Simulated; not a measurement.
Run report: BaTiO₃, single-point calculation (part 1 of 2)

BaTiO₃ (R3m, 5 atoms in the cell), computed with DFT PBE+U, scalar-relativistic, plane waves, PAW, Ueff = 4 eV on Ti d, spin-polarised.

The structure derives from an entry of the Crystallography Open Database. It belongs to a series of runs on one base structure; here: volume fm: 1.06 V/V0. Figures and captions count atoms from 1; the log counts them from 0 in places.

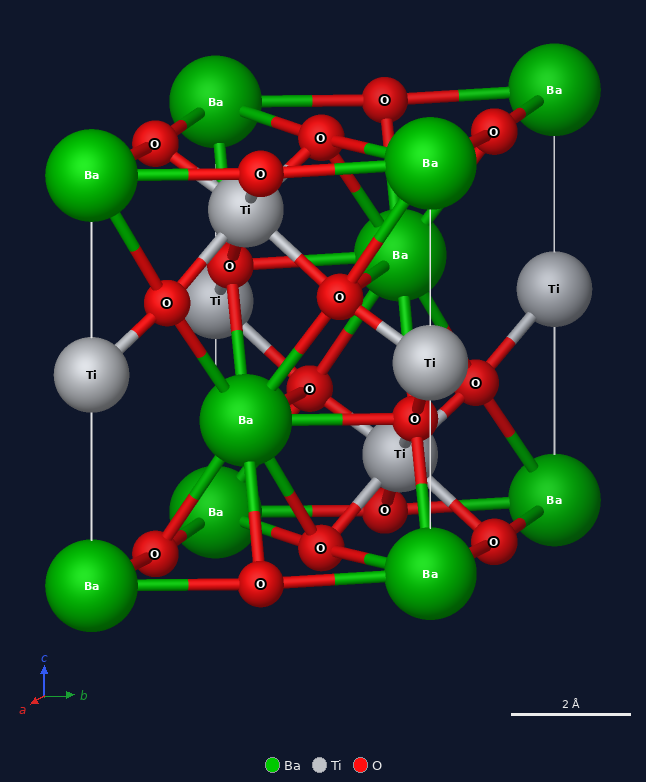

Fig. 1: The input geometry (ball-and-stick view of the cell 3 times as large as that of the calculation, set on its symmetry axes, seen slightly off an axis).

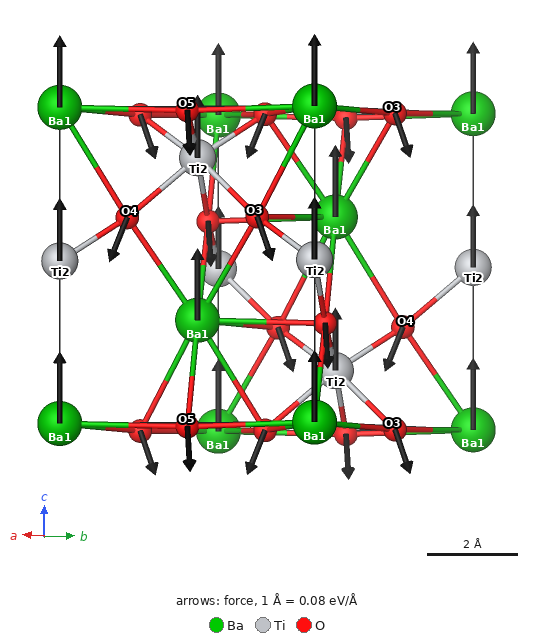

Fig. 2: Forces on the atoms as black arrows (ball-and-stick view of the cell 3 times as large as that of the calculation, set on its symmetry axes, seen at an oblique angle; atoms are numbered from 1 in the order of the input). The largest act on Ba1 (0.13 eV/Å); Ti2 (0.11 eV/Å); all 3 O atoms (0.09 eV/Å). The geometry is not a stationary point of this energy.

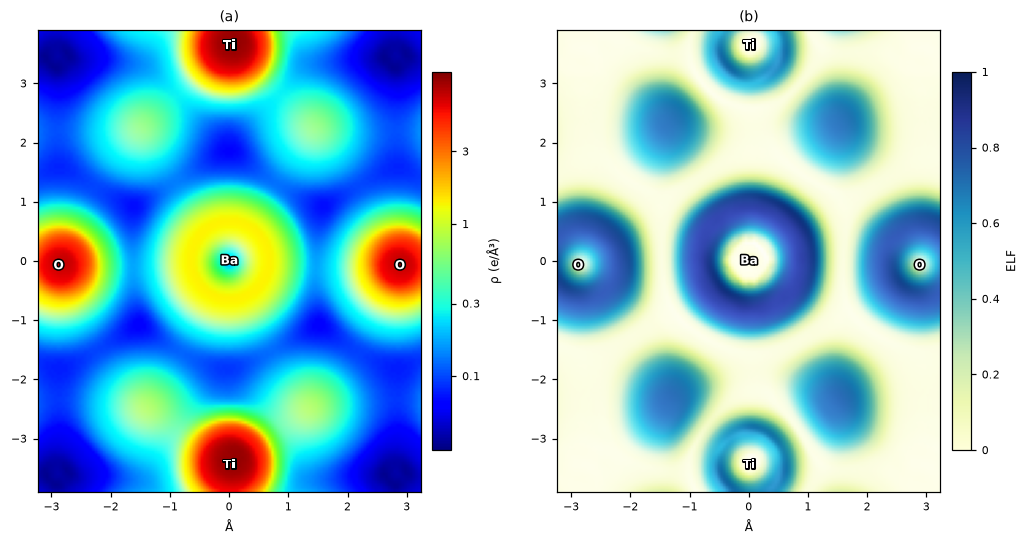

Fig. 3: (a) valence electron density; (b) ELF on the (010) plane of the conventional cell. The section cuts through Ba, Ti and O sites. Ba–O (2.88 Å): ρ at the midpoint is about 0.17 e/Å³; the ELF is about 0.10 at the midpoint, which marks a contact without a shared pair. Away from the nuclei the density in this plane falls to 0.03 e/Å³ at its lowest. The strong features right at Ba and Ti lie inside the PAW spheres (semicore, d or f shells) and say nothing about bonding. The fields are those of the smooth PAW valence density.

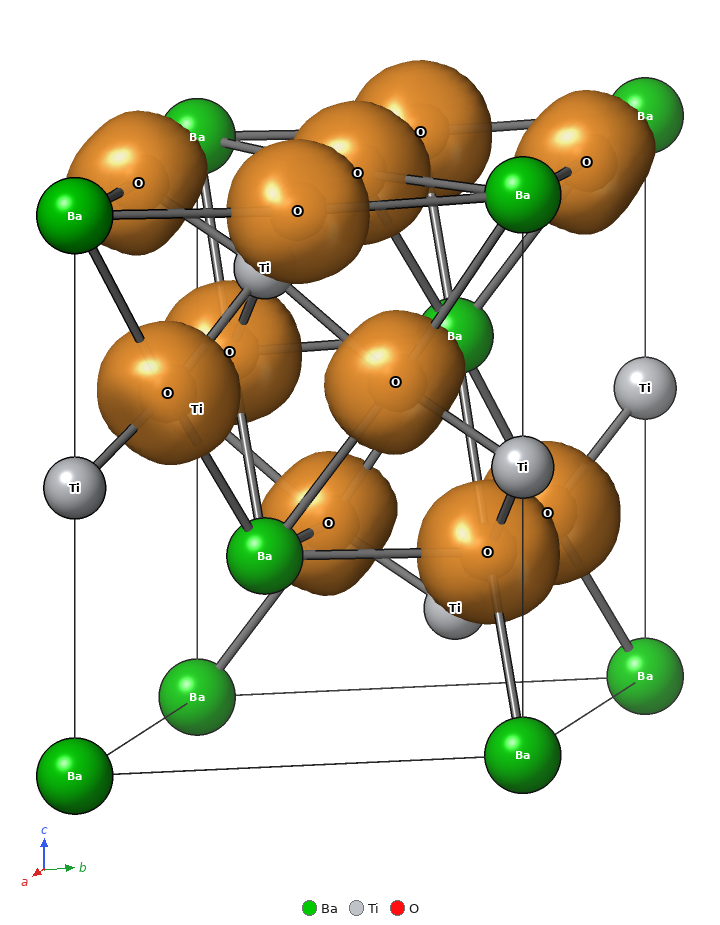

Fig. 4: Isosurface of the electron localisation function at 0.7 (orange), seen slightly off an axis. Only the valence region is drawn (cores and ρ < 0.01 e/Å³ removed). Sticks mark near contacts. The outline is the cell set on symmetry axes. Profiles from the grid: Ti–O (1.91 Å): the ELF is about 0.25 at the midpoint. Ba–O (2.84 Å): the ELF is about 0.10 at the midpoint (a contact without a shared pair).

The input and output of the run follow.

**The input**
```yaml
crystal:
  lattice:
    - [2.8831267109, 1.6645739827, 2.3631888665]
    - [-2.8831267109, 1.6645739827, 2.3631888665]
    - [0.0, -3.3291479653, 2.3631888665]
  atoms:
    - { symbol: Ba, position: [0.0, 0.0, 0.0] }
    - { symbol: Ti, position: [0.514, 0.514, 0.514], spin: 2.5 }
    - { symbol: O, position: [0.4916, 0.4916, 0.9815] }
    - { symbol: O, position: [0.4916, 0.9815, 0.4916] }
    - { symbol: O, position: [0.9815, 0.4916, 0.4916] }
basis:
  ecutwfc: 420
kpoints:
  mp_grid: { grid: [6, 6, 6] }
hamiltonian:
  xc: pbe
  hubbard: { sites: [{ species: Ti, l: d, u_eff: 4.0 }] }
scf:
  occupations: { method: gaussian, width: 0.02 }
output:
  forces: true
  stress: true
  eigenvalues: true
  populations: true
  write_density: true
  write_potential: true
  elf: true
  volumetric_format: npy
magnetization:
  spin_polarized: true
```

Launch command:
```bash
dft run input.yaml --threads 1 --pin off --max-ram 2560MiB --backend cpu --events-out ev --progress --plain --runs-dir out
```

**Output**
```
Warning: where an SCF of this run starts from atoms to list the orders of its open shells, Ti (site 1, from 0) starts with 2.00 μB on its 3d shell, in the place of the 2.50 μB that the deck gives it: its open shells can hold no more by Hund's first rule. To start from spheres of the given moment, type scf.initial_density.shell_occupations: []
Ba: projections on atomic orbitals take those of the free atom [Kr 4d10] 5s2 5p6 6s2, of charge +0.00 (hamiltonian.pseudopotentials.projection_atoms); the dataset's partial waves leave at most 9.7e-6 of an orbital's norm unspanned inside its sphere
Ti: projections on atomic orbitals take those of the free atom [Ne] 3s2 3p6 3d2 4s2, of charge +0.00 (hamiltonian.pseudopotentials.projection_atoms); the dataset's partial waves leave at most 4.1e-7 of an orbital's norm unspanned inside its sphere
O: projections on atomic orbitals take those of the free atom [He] 2s2 2p4, of charge +0.00 (hamiltonian.pseudopotentials.projection_atoms); the dataset's partial waves leave at most 1.9e-8 of an orbital's norm unspanned inside its sphere
Engine: dft, x86_64-unknown-linux-gnu
Pseudopotentials: kind: paw
Pseudopotential: Ba, paw, valence charge 10, recommended cutoff 420 eV (normal), Ba.paw
Pseudopotential: Ti, paw, valence charge 12, recommended cutoff 420 eV (normal), Ti.paw
Pseudopotential: O, paw, valence charge 6, recommended cutoff 420 eV (normal), O.paw
Functional definition: PBE
  parameter kappa = 0.804
  parameter beta = 0.06672455060314922
  exchange = pbe_x(kappa = kappa, mu = beta*pi^2/3)
  correlation = pbe_c(beta = beta)
Crystal: 5 atoms, lattice volume = 68.048 Å³
Basis set: ecut = 420 eV, 1357 PW (Γ), exchange–correlation on 60×60×60 points (8 copies of the dense FFT grid, shifted against one another)
Bands: 27, of which v1, the nominal top of the filled ones, is band 20 counted from 1 (19 counted from 0)
Symmetry: 6 space group operations
Space group: R3m (ITA 160), of the structure as read, at distance tolerance 4.1e-5 Å
Magnetic group: BNS 160.65 (UNI 1295), of the structure as read, at distance tolerance 4.1e-5 Å
k-points: 32 of 216 (time reversal used)
Non-local potential: Ba, projectors of the file, l = 0: 3, l = 1: 2, l = 2: 2, l = 3: 2
Non-local potential: Ti, projectors of the file, l = 0: 3, l = 1: 2, l = 2: 3, l = 3: 1
Non-local potential: O, projectors of the file, l = 0: 2, l = 1: 2, l = 2: 1
PAW form: soft (Blöchl's): semilocal exchange-correlation on the pseudo side does not see the compensation charge
PAW one-centre angular grid: Ba, 194 points (default); XC on 64 Gauss nodes
PAW one-centre angular grid: Ti, 590 points (default); XC on 64 Gauss nodes
PAW one-centre angular grid: O, 110 points (default); XC on 64 Gauss nodes
Initial density: superposition of atomic densities (chi_scale 0.1, normalization cell, long waves kept (reshape's long-wave potential 0.00 eV rms))
Starting moments: Σ|m| = 2.5 μB on 1 of 5 sites
Initial wavefunctions: pseudopotential atomic-orbital guess
Functional: x = pbe(κ = 0.804, μ = 0.2195149727645171), c = pbe(β = 0.06672455060314922)
```

The PBE+U single point behind this (5 atoms in its input) needed 60 s of wall time on one thread of Intel Xeon Platinum 8259CL (Skylake/Cascade Lake), with a peak memory of 0.71 GiB. The host was shared with other jobs. The program was a development build.
